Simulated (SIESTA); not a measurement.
# Te3As2: 7 runs along one coordinate

System: Te3As2 (C2/m, 10 atoms in the cell).
Method: Kohn-Sham DFT of a periodic cell, LDA, PseudoDojo 0.4 standard, converted to PSML, no spin polarisation (SIESTA 5.4.2).

The 7 runs differ only in the geometry, by an even scaling of the cell at fixed fractional positions. The structure derives from an entry of the Crystallography Open Database.

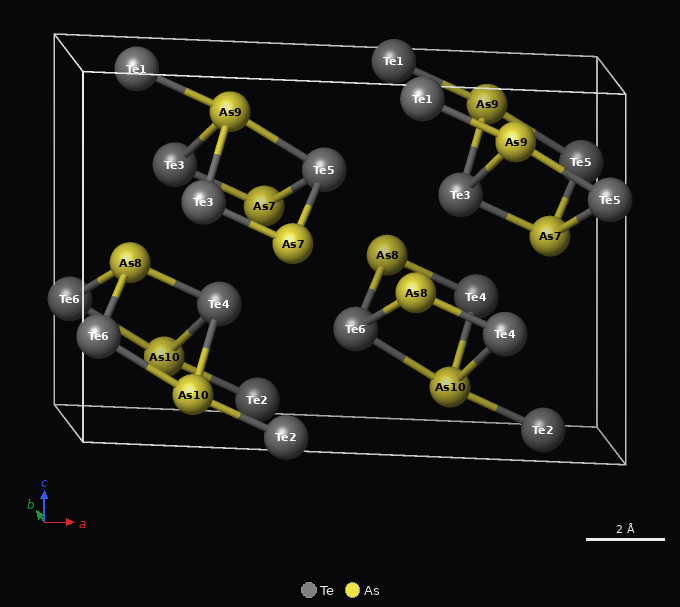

Figure 1. The structure of run 4 (ball-and-stick view of the cell 2 times as large as that of the calculation, set on its symmetry axes, seen slightly off an axis; atoms are numbered from 1 in the order of the input). An atom can appear more than once, as a periodic image.

### Input of run 4
```
SystemName                      Kalgoorlieite
SystemLabel                     Te3As2
NumberOfSpecies                 2
NumberOfAtoms                   10
%block ChemicalSpeciesLabel
  1  52 Te
  2  33 As
%endblock ChemicalSpeciesLabel

LatticeConstant                 1.0 Ang
%block LatticeVectors
     7.1786500000    -2.0099500000     0.0000000000
     7.1786500000     2.0099500000     0.0000000000
    -0.8811692412     0.0000000000     9.8597029250
%endblock LatticeVectors
AtomicCoordinatesFormat         Fractional
%block AtomicCoordinatesAndAtomicSpecies
     0.6256000000     0.6256000000     0.9645000000  1  Te
     0.3744000000     0.3744000000     0.0355000000  1  Te
     0.2223000000     0.2223000000     0.6610000000  1  Te
     0.7777000000     0.7777000000     0.3390000000  1  Te
     0.9711000000     0.9711000000     0.7132000000  1  Te
     0.0289000000     0.0289000000     0.2868000000  1  Te
     0.3867000000     0.3867000000     0.5594000000  2  As
     0.6133000000     0.6133000000     0.4406000000  2  As
     0.7974000000     0.7974000000     0.8592000000  2  As
     0.2026000000     0.2026000000     0.1408000000  2  As
%endblock AtomicCoordinatesAndAtomicSpecies

%block kgrid.MonkhorstPack
    5   0   0  0.0
    0   5   0  0.0
    0   0   2  0.0
%endblock kgrid.MonkhorstPack
XC.Functional                   LDA
XC.Authors                      PW92
PAO.BasisSize                   DZP
PAO.EnergyShift                 0.003 Ry
Mesh.Cutoff                     500 Ry
OccupationFunction              FD
ElectronicTemperature           0.05 eV
MaxSCFIterations                120
SCF.MustConverge                false
SCF.Mixer.Method                Pulay
SCF.Mixer.Weight                0.25
SCF.Mixer.History               8
SCF.DM.Tolerance                5.0e-05
SCF.H.Tolerance                 1.0e-03 eV
WriteForces                     true
Charge.Mulliken                 end
%block PAO.Basis
  Te 4
  n=5 0 2
    5.613 0.000
  n=5 1 2
    7.253 0.000
  n=4 2 2
    3.260 0.000
  n=5 2 1
    7.253
  As 4
  n=4 0 2
    5.501 0.000
  n=4 1 2
    7.297 0.000
  n=3 2 2
    2.890 0.000
  n=4 2 1
    7.297
%endblock PAO.Basis
```

Command:
```bash
siesta < Te3As2.fdf > Te3As2.out 2>&1
```

Lattice vectors (Å) and fractional positions of run 4:
```
   7.178650   -2.009950    0.000000
   7.178650    2.009950    0.000000
  -0.881169    0.000000    9.859703
Te  0.625600  0.625600  0.964500
Te  0.374400  0.374400  0.035500
Te  0.222300  0.222300  0.661000
Te  0.777700  0.777700  0.339000
Te  0.971100  0.971100  0.713200
Te  0.028900  0.028900  0.286800
As  0.386700  0.386700  0.559400
As  0.613300  0.613300  0.440600
As  0.797400  0.797400  0.859200
As  0.202600  0.202600  0.140800
```

Run 5 differs from it as follows:
```diff
-     7.1786500000    -2.0099500000     0.0000000000
-     7.1786500000     2.0099500000     0.0000000000
-    -0.8811692412     0.0000000000     9.8597029250
+     7.2261921140    -2.0232613151     0.0000000000
+     7.2261921140     2.0232613151     0.0000000000
+    -0.8870049692     0.0000000000     9.9250008738
```

### Results, with one run withheld

```tsv
run	volume per atom (Å³)	free energy per atom, from the lowest run given (meV)	pressure (GPa)	gap on the mesh (eV)
1	26.745	23.81	4.43	0.36
2	27.314	10.86	2.90	0.37
3	27.884	3.10	1.51	0.38
4	28.453	0.00	0.26	0.39
5	29.022	?	?	?
6	29.591	6.07	−1.89	0.40
7	30.160	14.46	−2.82	0.40
```

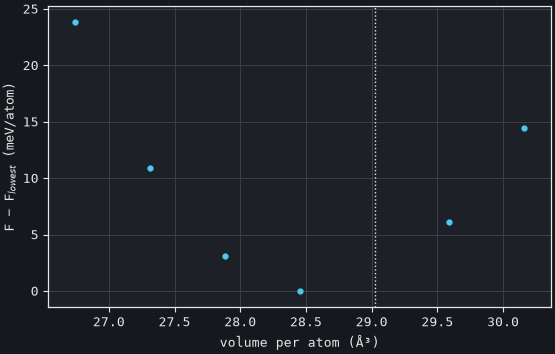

Figure 2. Free energy per atom of the runs given; the dotted line marks run 5.

What should run 5 give?

A cubic polynomial in V^(−2/3) (the Birch–Murnaghan form), fitted to the 6 runs given, misses them by at most 0.01 meV per atom. With x = V^(−2/3) − 0.10764 Å⁻², it reads F = 0.34258 + 1340.1 x + 1.0228e+06 x² + 4.1307e+05 x³ (meV per atom). At run 5 it gives 1.13 meV per atom, and the run itself gives 1.12. The slope of the fit gives a pressure −dF/dV of −0.87 GPa there, and the run prints −0.87 GPa. The fit has its minimum at 28.577 Å³ per atom, where V d²F/dV² gives 58.3 GPa. Cell shape and fractional positions are held, so this is the stiffness under even scaling; the relaxed bulk modulus wasn't computed and can be far lower in a crystal of layers, chains or molecules like this one. The gap on the mesh goes, without turning, from 0.36 eV in run 1 to 0.40 eV in run 7; run 5 has 0.39 eV. These are gaps of this functional on this mesh, which can miss the band edges; they aren't the measured gap.

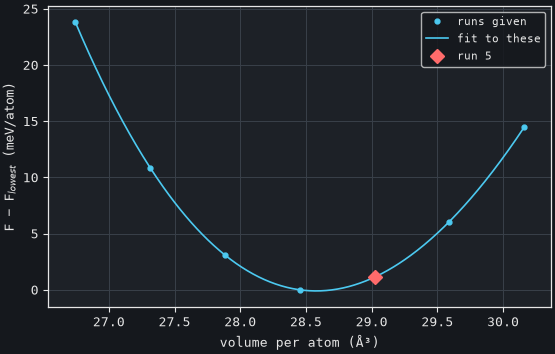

Figure 3. The fit and the withheld run.

### Some lines of the output (run 5)
```
[...]
outcell: Cell volume (Ang**3)        :    290.2165
stepf: Fermi-Dirac step function
siesta: Etot    =    -28612.533021
siesta: FreeEng =    -28612.533453
        iscf     Eharris(eV)        E_KS(eV)     FreeEng(eV)     dDmax    Ef(eV) dHmax(eV)
siesta: E_KS(eV) =           -28613.0245
siesta: E_KS - E_eggbox =    -28613.0245
siesta: Etot    =    -28613.024548
siesta: FreeEng =    -28613.026184
siesta:         Fermi =      -4.420258
siesta: Cell volume =        290.216454 Ang**3
    Orbital volume contribution        =           8.872324 eV
```

Notes: Points of doubt noted for this run: mulliken charges of long orbitals. With a small basis of atomic orbitals these values can differ much from converged plane-wave results.

Run times: 7 timed runs behind this (LDA single point; inputs of 10 atoms) took 2.7 to 3.2 min of wall time each (median 2.8 min), on one thread of Intel Xeon 6975P-C (Granite Rapids). The hosts were shared, so the times are rough.
